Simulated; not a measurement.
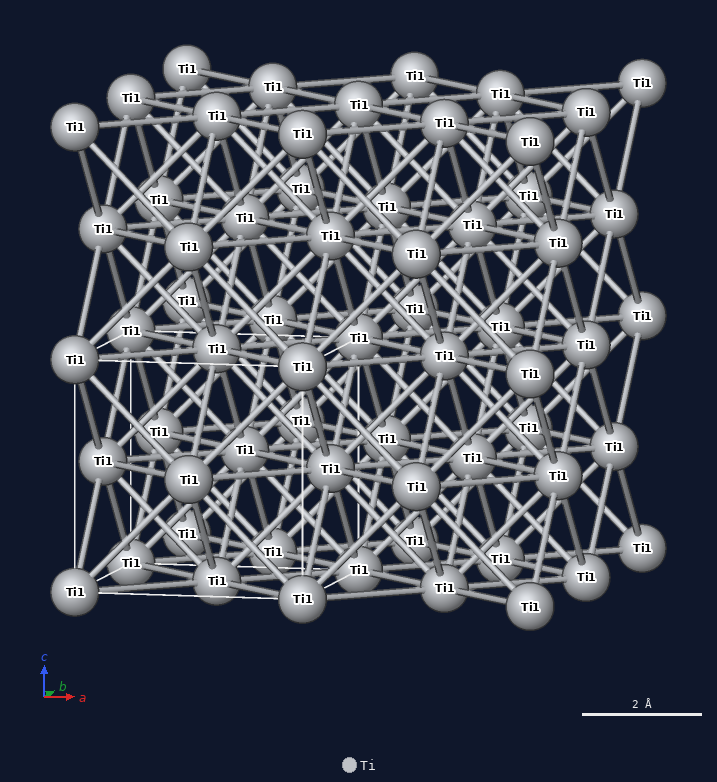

**Figure 1.** The structure of run 1 (ball-and-stick view of the cell 4 times as large as that of the calculation, set on its symmetry axes, repeated 2 × 2 × 2, seen slightly off an axis; atoms are numbered from 1 in the order of the input).

# Two runs on Ti

System: Ti (1 atom in the cell).
Method of run 1: DFT r2SCAN, scalar-relativistic, plane waves, PAW, no spin polarisation.

The structure derives from an entry of the Crystallography Open Database. Text and figures count atoms from 1; the logs count them from 0 in places.

## Input file, run 1
```yaml
crystal:
  lattice:
    - [0.0, 1.9787709092, 1.9787709092]
    - [1.9787709092, 0.0, 1.9787709092]
    - [1.9787709092, 1.9787709092, 0.0]
  atoms:
    - { symbol: Ti, position: [0.0, 0.0, 0.0] }
basis:
  ecutwfc: 500
kpoints:
  mp_grid: { grid: [18, 18, 18] }
hamiltonian:
  xc: r2scan
scf:
  occupations: { method: gaussian, width: 0.1 }
output:
  forces: true
  stress: true
  eigenvalues: true
  write_density: true
  write_potential: true
  elf: true
  volumetric_format: npy
relax:
  adjacent_minimum: "off"
  f_tol: 0.008
  max_steps: 50
  cell: { stress_tol: 0.08, p_target: 15.0 }
```

Launched with:
```bash
dft run input.yaml --threads 1 --pin off --max-ram 2560MiB --backend cpu --events-out ev --progress --plain --runs-dir out
```

Hardware: 1 thread of Intel Xeon (Granite Rapids), 32 GiB of memory available, shared host.

## Output, shortened to warnings, some set-up lines, iterations and results (run 1)
```
Basis set: ecut = 500 eV, 411 PW (Γ), exchange–correlation on 96×96×96 points (64 copies of the dense FFT grid, shifted against one another)
Symmetry: 48 space group operations
k-points: 195 of 5832
Initial density: superposition of atomic densities (neutral atoms: chi_scale 0, normalization atom), corrected by the library's trained network
[...]
SCF iter   1: F=—  HF=-2504.184344 eV  |F-HF|=—  |Δ(HF+E_count)|=         —  Δρ=1.40e-2  dr2=2.59e-2  dr2_τ=1.23e-2  ethr=1.77e-3  ⟨swp⟩=4.5  Hψ=10558  notcnv=0
SCF iter   2: F=—  HF=-2504.220164 eV  |F-HF|=—  |Δ(HF+E_count)|=   3.58e-2  Δρ=4.11e-3  dr2=1.36e-3  dr2_τ=5.54e-4  ethr=2.16e-4  ⟨swp⟩=2.7  Hψ=5256  notcnv=0  defer=12
SCF iter   3: F=—  HF=-2504.220324 eV  |F-HF|=—  |Δ(HF+E_count)|=   1.60e-4  Δρ=1.82e-3  dr2=1.61e-4  dr2_τ=6.21e-5  ethr=1.13e-5  ⟨swp⟩=2.9  Hψ=3087  notcnv=0  defer=12
SCF iter   4: F=—  HF=-2504.220779 eV  |F-HF|=—  |Δ(HF+E_count)|=   4.55e-4  Δρ=1.14e-4  dr2=8.56e-7  dr2_τ=3.85e-7  ethr=1.34e-6  ⟨swp⟩=2.0  Hψ=3096  notcnv=0  defer=12
SCF iter   5: F=—  HF=-2504.220785 eV  |F-HF|=—  |Δ(HF+E_count)|=   6.07e-6  Δρ=2.90e-5  dr2=7.06e-8  dr2_τ=8.11e-9  ethr=7.13e-9  ⟨swp⟩=2.1  Hψ=2943  notcnv=0  defer=12
[... 13 lines ...]
SCF iter   2: F=—  HF=-2504.222430 eV  |F-HF|=—  |Δ(HF+E_count)|=   1.13e-9  Δρ=2.57e-6  dr2=7.93e-10  dr2_τ=4.04e-10  ethr=1.51e-10  ⟨swp⟩=2.2  Hψ=3002  notcnv=0
SCF iter   3: F=—  HF=-2504.222430 eV  |F-HF|=—  |Δ(HF+E_count)|=  7.03e-10  Δρ=1.44e-6  dr2=1.57e-10  dr2_τ=2.50e-11  ethr=6.61e-12  ⟨swp⟩=2.9  Hψ=3057  notcnv=0
SCF iter   4: F=-2504.222430 eV  HF=-2504.222430 eV  |F-HF|=1.86e-11  |Δ(HF+E_count)|=  2.26e-10  Δρ=4.01e-7  dr2=1.18e-11  dr2_τ=2.26e-12  ethr=1.00e-12  ⟨swp⟩=3.0  Hψ=7556  …
SCF 4 converged in 4 iterations: F = -2504.222430 eV  dr2 = 1.18e-11
relax step   4: F+E_penalty+E_count = -2504.22243044 eV  Δ(F+E_penalty+E_count) = -5.913e-6 eV  max|allowed force component| = 0.000e0 eV/Å  Δτ_max = 0.0000 Å  P = +15.002 …
basis re-selected at this cell: Δ(F+E_penalty+E_count) = -5.913e-6 eV, ΔP = +0.000 GPa vs the last step (what re-selecting the basis moved, of the pressure what is left beyond the Pulay correction that the steps carried, after the strain that the cell walked since its last selection, with what the …
SCF converged after 4 iterations
Free energy (F): -2504.222430 eV
Harris-Foulkes:  -2504.222430 eV  (|F-HF|=1.86e-11)
Internal energy: -2504.215125 eV  (E = F + TS)
E sigma→0 (E₀):  -2504.218778 eV
Entropy (-TS):   -0.007305 eV (-7.305 meV/atom)
Fermi energy:    15.138029 eV
--- Per-component energies (eV) ---
  E_band       = -146.433432
  E_kinetic    = 275.847811
  E_local      = -747.595744  (includes V_loc(G=0)·N_el)
  E_nonlocal   = 7.768247
  E_hartree    = 311.816685
  E_xc         = -93.770530
  E_vxc        = -134.166429  (∫ρ·V_xc dr)
  E_paw        = -1057.363567  (= ΣΔE_a)
  E_vpaw       = -181.175539  (= ΣTr[D̂ρ^β])
  E_aug_tail   = 0.000096  (compensation charges beyond the density's cutoff)
  E_vtau       = 9.254808  (kinetic-family band-sum trace: ∫τ·v_τ [+ j·A + Jᵃ·Aᵃ] dr)
  E_ewald      = -1200.664666
  E_core_change = -0.253457  (= ΣΔE_core)
  E_smearing   = -0.007305  (= −TS)
  E_closure    = 0.000000  (closes the sum)
  Σ components = -2504.222430   (vs F -2504.222430, Δ=0.00e0)
--- Forces (eV/Å), atoms counted from 1 ---
  atom   1  Ti    -0.00000000    -0.00000000    -0.00000000
  max |Σ_I F_I| component: 7.89e-31 eV/Å
--- Stress (GPa, compression-positive) ---
       15.001633       0.000000      -0.000000
        0.000000      15.001633       0.000000
       -0.000000       0.000000      15.001633
  P = ⅓ Tr σ = 15.0016 GPa (150.016 kbar)
--- Relaxed structure (3 steps of the walk, 3 accepted, 1 SCFs on fresh bases) ---
  F+E_penalty+E_count = -2504.22243044 eV   max|allowed force component| = 0.000e0 eV/Å   (the final SCF, on the basis selected at the relaxed cell)
  cell:  # Å, volume = 15.5134 Å³
    - [-6.942195597357698e-34, 1.9795152219867485, 1.9795152219867485]
    - [1.9795152219867485, 1.2103996552752464e-34, 1.9795152219867485]
    - [1.9795152219867485, 1.9795152219867485, 6.2418307402970984e-34]
  atoms:
    - { symbol: Ti, position: [0.0, 0.0, 0.0] }
```

The input of run 2 differs as follows (lines with − go, lines with + come):
```diff
+  hubbard: { sites: [{ species: Ti, l: d, u_eff: 3.0 }], double_counting: fll }
+  eigensolver: { kind: davidson }
-  write_density: true
-  write_potential: true
-  elf: true
-  volumetric_format: npy
```

How does run 2 compare with run 1?

The total energies belong to different models, so their difference says nothing on which is more stable or more accurate. The volume per atom goes from 15.51 to 16.21 Å³. The SCF takes 29 iterations over all geometry steps against 15. On the same kind of shared host run 2 took about 1.9 times as long. The two runs start from different initial densities, which also moves the count.

## Output, shortened to warnings, some set-up lines, iterations and results (run 2)
```
Basis set: ecut = 500 eV, 411 PW (Γ), exchange–correlation on 96×96×96 points (64 copies of the dense FFT grid, shifted against one another)
Symmetry: 48 space group operations
k-points: 195 of 5832
Initial density: superposition of atomic densities (chi_scale 0.1, normalization cell)
[...]
SCF iter   1: F=—  HF=-2501.111593 eV  |F-HF|=—  |Δ(HF+E_count)|=         —  Δρ=7.64e-2  dr2=9.09e-1  dr2_τ=1.61e-2  ethr=7.58e-3  ⟨swp⟩=2.2  Hψ=9177  notcnv=0
SCF iter   2: F=—  HF=-2501.011815 eV  |F-HF|=—  |Δ(HF+E_count)|=   9.98e-2  Δρ=2.07e-2  dr2=2.72e-2  dr2_τ=1.52e-2  ethr=2.25e-4  ⟨swp⟩=2.0  Hψ=9355  notcnv=0
SCF iter   3: F=—  HF=-2501.047608 eV  |F-HF|=—  |Δ(HF+E_count)|=   3.58e-2  Δρ=8.24e-3  dr2=3.65e-3  dr2_τ=5.87e-4  ethr=2.25e-4  ⟨swp⟩=3.7  Hψ=5573  notcnv=0
SCF iter   4: F=—  HF=-2501.068405 eV  |F-HF|=—  |Δ(HF+E_count)|=   2.08e-2  Δρ=2.07e-3  dr2=2.98e-4  dr2_τ=2.22e-5  ethr=3.04e-5  ⟨swp⟩=3.2  Hψ=4285  notcnv=0
SCF iter   5: F=—  HF=-2501.069155 eV  |F-HF|=—  |Δ(HF+E_count)|=   7.51e-4  Δρ=4.39e-4  dr2=2.95e-5  dr2_τ=7.15e-7  ethr=2.48e-6  ⟨swp⟩=3.7  Hψ=4270  notcnv=0
[... 29 lines ...]
SCF iter   5: F=—  HF=-2501.150630 eV  |F-HF|=—  |Δ(HF+E_count)|=   2.79e-9  Δρ=4.82e-6  dr2=4.12e-9  dr2_τ=1.67e-10  ethr=2.12e-11  ⟨swp⟩=4.0  Hψ=4775  notcnv=0
SCF iter   6: F=—  HF=-2501.150630 eV  |F-HF|=—  |Δ(HF+E_count)|=  9.26e-10  Δρ=2.54e-6  dr2=1.14e-9  dr2_τ=1.36e-11  ethr=2.12e-11  ⟨swp⟩=2.8  Hψ=3322  notcnv=0
SCF iter   7: F=-2501.150630 eV  HF=-2501.150630 eV  |F-HF|=8.19e-12  |Δ(HF+E_count)|=  6.73e-11  Δρ=3.19e-7  dr2=1.72e-11  dr2_τ=1.15e-12  ethr=1.00e-12  ⟨swp⟩=2.3  Hψ=6689  …
SCF 5 converged in 7 iterations: F = -2501.150630 eV  dr2 = 1.72e-11
relax step   5: F+E_penalty+E_count = -2501.15063010 eV  Δ(F+E_penalty+E_count) = -3.679e-4 eV  max|allowed force component| = 0.000e0 eV/Å  Δτ_max = 0.0000 Å  P = +15.022 …
basis re-selected at this cell: Δ(F+E_penalty+E_count) = -3.679e-4 eV, ΔP = +0.016 GPa vs the last step (what re-selecting the basis moved, of the pressure what is left beyond the Pulay correction that the steps carried, after the strain that the cell walked since its last selection, with what the …
SCF converged after 7 iterations
Free energy (F): -2501.150630 eV
Harris-Foulkes:  -2501.150630 eV  (|F-HF|=8.19e-12)
Internal energy: -2501.144073 eV  (E = F + TS)
E sigma→0 (E₀):  -2501.147351 eV
Entropy (-TS):   -0.006557 eV (-6.557 meV/atom)
Fermi energy:    14.724723 eV
--- Per-component energies (eV) ---
  E_band       = -156.329038
  E_kinetic    = 273.928788
  E_local      = -768.097468  (includes V_loc(G=0)·N_el)
  E_nonlocal   = 6.656605
  E_hartree    = 316.862638
  E_xc         = -93.480026
  E_vxc        = -133.626877  (∫ρ·V_xc dr)
  E_hubbard    = 3.086000  (on-site DFT+U / exact-exchange correction)
  E_vhub       = 1.744801  (the Hubbard potential's part of the band-sum identity)
  E_paw        = -1056.560166  (= ΣΔE_a)
  E_vpaw       = -179.818066  (= ΣTr[D̂ρ^β])
  E_aug_tail   = 0.000090  (compensation charges beyond the density's cutoff)
  E_vtau       = 9.157946  (kinetic-family band-sum trace: ∫τ·v_τ [+ j·A + Jᵃ·Aᵃ] dr)
  E_ewald      = -1183.287076
  E_core_change = -0.253457  (= ΣΔE_core)
  E_smearing   = -0.006557  (= −TS)
  E_closure    = 0.000000  (closes the sum)
  Σ components = -2501.150630   (vs F -2501.150630, Δ=0.00e0)
--- Forces (eV/Å), atoms counted from 1 ---
  atom   1  Ti    -0.00000000     0.00000000     0.00000000
  max |Σ_I F_I| component: 3.49e-32 eV/Å
--- Stress (GPa, compression-positive) ---
       15.021926      -0.000000      -0.000000
       -0.000000      15.021926       0.000000
       -0.000000       0.000000      15.021926
  P = ⅓ Tr σ = 15.0219 GPa (150.219 kbar)
Occupation matrices written to [file]
--- Relaxed structure (4 steps of the walk, 4 accepted, 1 SCFs on fresh bases) ---
  F+E_penalty+E_count = -2501.15063010 eV   max|allowed force component| = 0.000e0 eV/Å   (the final SCF, on the basis selected at the relaxed cell)
  cell:  # Å, volume = 16.2070 Å³
    - [-3.694144723849302e-34, 2.008586109270073, 2.008586109270073]
    - [2.008586109270073, -9.291092441233053e-34, 2.008586109270073]
    - [2.008586109270073, 2.008586109270073, 1.0270359253805173e-34]
[...]
```

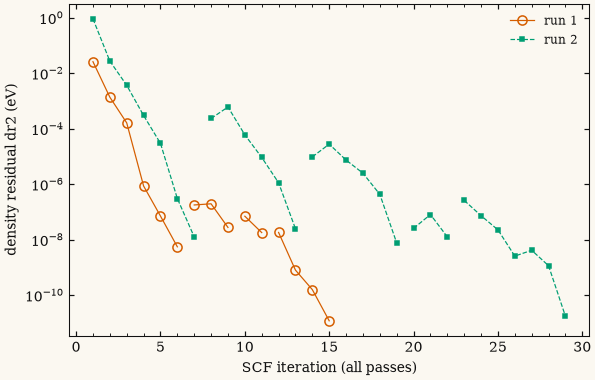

**Figure 2.** Convergence of the two runs: density residual dr2 against the SCF iteration. A break in a curve parts two SCF passes. Run 1 takes 15 iterations in all, and run 2 takes 29.

## The two runs side by side

```tsv
quantity	run 1	run 2
outcome	converged	converged
free energy per atom (eV)	−2504.2224	−2501.1506
energy per atom, smearing taken to zero (eV)	−2504.2188	−2501.1474
gap on the mesh (eV)	0.00	0.00
pressure (GPa)	15.00	15.02
volume per atom (Å³)	15.51	16.21
largest force (eV/Å)	0.000	0.000
SCF iterations	15	29
irreducible k-points	195	195
wall time (shared host)	9.3 s	18 s
```

For both runs: The cell was relaxed to the target pressure of the input; what is minimised is then the enthalpy E + pV.
